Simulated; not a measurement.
## Ge: 7 runs along one coordinate

System: Ge (2 atoms in the cell).
Method: DFT PBEsol, scalar-relativistic, plane waves, PAW, no spin polarisation.

The 7 runs differ only in the geometry, by a strain of the cell at fixed fractional positions. Against run 4, the strain is εyy = η. The structure derives from a Materials Project entry.

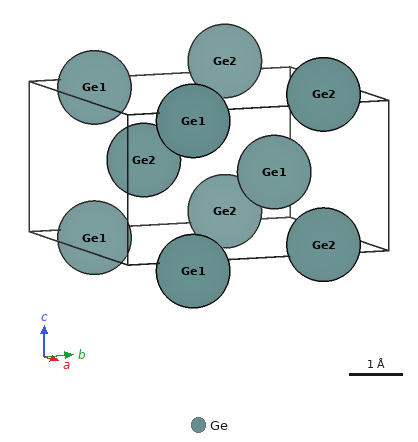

Figure 1. The structure of run 4 (spheres-only view of the cell 2 times as large as that of the calculation, set on its symmetry axes, seen slightly off an axis; atoms are numbered from 1 in the order of the input). An atom can appear more than once, as a periodic image.

### Input of run 4
```yaml
crystal:
  lattice:
    - [-2.495898, 2.664117315, 1.436947]
    - [2.495898, -2.664117315, 1.436947]
    - [2.495898, 2.664117315, -1.436947]
  atoms:
    - { symbol: Ge, position: [0.185943, 0.935943, 0.25] }
    - { symbol: Ge, position: [0.814057, 0.064057, 0.75] }
basis:
  ecutwfc: 420
kpoints:
  mp_grid: { grid: [20, 20, 20] }
hamiltonian:
  xc: pbesol
scf:
  occupations: { method: gaussian, width: 0.15 }
output:
  forces: true
  stress: true
  eigenvalues: true
```

Command:
```bash
dft run input.yaml --threads 1 --pin off --max-ram 2560MiB --backend cpu --events-out ev --progress --plain --runs-dir out
```

Run 3 differs from it as follows:
```diff
-    - [-2.495898, 2.664117315, 1.436947]
-    - [2.495898, -2.664117315, 1.436947]
-    - [2.495898, 2.664117315, -1.436947]
+    - [-2.495898, 2.62435437, 1.436947]
+    - [2.495898, -2.62435437, 1.436947]
+    - [2.495898, 2.62435437, -1.436947]
```

### Results, with one run withheld

| run | strain parameter η (%) | free energy per atom, from the lowest run given (meV) | pressure (GPa) |
| --- | --- | --- | --- |
| 1 | −2.4876 | 0.00 | −1.07 |
| 2 | −1.9900 | 0.01 | −1.46 |
| 3 | −1.4925 | ? | ? |
| 4 | 0.0000 | 5.27 | −2.84 |
| 5 | 0.4975 | 7.76 | −3.15 |
| 6 | 1.2438 | 12.32 | −3.57 |
| 7 | 1.4925 | 14.05 | −3.71 |

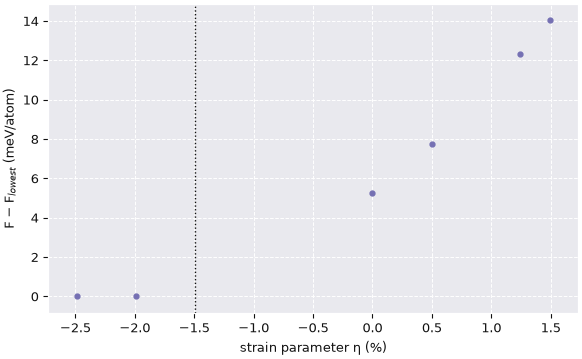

Figure 2. Free energy per atom of the runs given; the dotted line marks run 3.

What should run 3 give?

A cubic polynomial in the coordinate, fitted to the 6 runs given, misses them by at most 0.01 meV per atom. With x = η + 0.2073, it reads F = 4.3536 + 4.1954 x + 0.93593 x² − 0.02906 x³ (meV per atom). At run 3 it gives 0.57 meV per atom, and the run itself gives 0.57. The fit has its minimum at η = −2.2536 %.

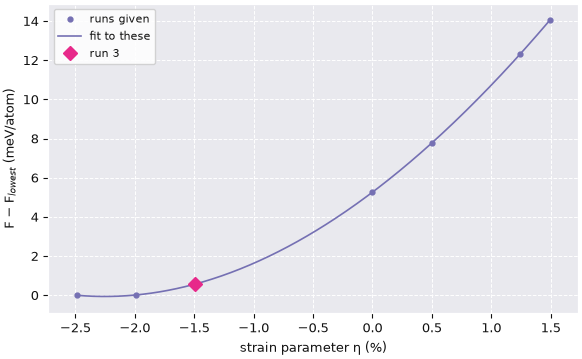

Figure 3. The fit and the withheld run.

### Output, shortened to warnings, some set-up lines, iterations and results (run 3)
```
Basis set: ecut = 420 eV, 753 PW (Γ), exchange–correlation on 54×54×54 points (8 copies of the dense FFT grid, shifted against one another)
Symmetry: 8 space group operations
k-points: 1166 of 8000
Initial density: superposition of atomic densities (neutral atoms: chi_scale 0, normalization atom), corrected by the library's trained network
[...]
SCF iter   1: F=—  HF=-8506.648600 eV  |F-HF|=—  |Δ(HF+E_count)|=         —  Δρ=2.20e-3  dr2=1.10e-3  ethr=1.77e-3  ⟨swp⟩=5.0  Hψ=85523  notcnv=0
SCF iter   2: F=—  HF=-8506.647520 eV  |F-HF|=—  |Δ(HF+E_count)|=   1.08e-3  Δρ=1.05e-3  dr2=3.01e-4  ethr=3.91e-6  ⟨swp⟩=2.0  Hψ=46299  notcnv=0
SCF iter   3: F=—  HF=-8506.647527 eV  |F-HF|=—  |Δ(HF+E_count)|=   6.44e-6  Δρ=5.68e-4  dr2=1.05e-4  ethr=1.08e-6  ⟨swp⟩=1.0  Hψ=20836  notcnv=0
SCF iter   4: F=—  HF=-8506.647522 eV  |F-HF|=—  |Δ(HF+E_count)|=   4.73e-6  Δρ=8.34e-5  dr2=2.36e-6  ethr=3.76e-7  ⟨swp⟩=2.0  Hψ=23584  notcnv=0
SCF iter   5: F=—  HF=-8506.647522 eV  |F-HF|=—  |Δ(HF+E_count)|=   1.78e-7  Δρ=1.16e-5  dr2=3.90e-8  ethr=8.42e-9  ⟨swp⟩=3.0  Hψ=37651  notcnv=0
SCF iter   6: F=-8506.647522 eV  HF=-8506.647522 eV  |F-HF|=2.35e-10  |Δ(HF+E_count)|=   2.64e-9  Δρ=2.72e-6  dr2=1.99e-9  ethr=1.39e-10  ⟨swp⟩=3.2  Hψ=68324  notcnv=0
SCF 1 converged in 6 iterations: F = -8506.647522 eV  dr2 = 1.99e-9
SCF converged after 6 iterations
Free energy (F): -8506.647522 eV
Harris-Foulkes:  -8506.647522 eV  (|F-HF|=2.35e-10)
Internal energy: -8506.638042 eV  (E = F + TS)
E sigma→0 (E₀):  -8506.642782 eV
Entropy (-TS):   -0.009480 eV (-4.740 meV/atom)
Fermi energy:    10.798566 eV
--- Per-component energies (eV) ---
  E_band       = -231.636732
  E_kinetic    = 221.682323
  E_local      = -4315.911705  (includes V_loc(G=0)·N_el)
  E_nonlocal   = 835.840289
  E_hartree    = 1887.264130
  E_xc         = -150.229044
  E_vxc        = -129.699221  (∫ρ·V_xc dr)
  E_paw        = -3953.660972  (= ΣΔE_a)
  E_vpaw       = -618.078763  (= ΣTr[D̂ρ^β])
  E_aug_tail   = 0.000720  (compensation charges beyond the density's cutoff)
  E_ewald      = -3033.459656
  E_core_change = 1.835872  (= ΣΔE_core)
  E_smearing   = -0.009480  (= −TS)
  E_closure    = -0.000000  (closes the sum)
  Σ components = -8506.647522   (vs F -8506.647522, Δ=0.00e0)
--- Forces (eV/Å), atoms counted from 1 ---
  atom   1  Ge     0.00000000     0.00000000    -0.06894723
  atom   2  Ge     0.00000000     0.00000000     0.06894723
  max |Σ_I F_I| component: 0.00e0 eV/Å
--- Stress (GPa, compression-positive) ---
       -1.821837       0.000000       0.000000
        0.000000      -1.392562       0.000000
        0.000000       0.000000      -2.272168
  P = ⅓ Tr σ = -1.8289 GPa (-18.289 kbar)
```

Cost: 7 timed runs behind this (PBEsol single point; inputs of 2 atoms) took 16 to 17 s of wall time each (median 17 s), on one thread of Intel Xeon 6975P-C (Granite Rapids). The hosts were shared with other jobs. The program was a development build.
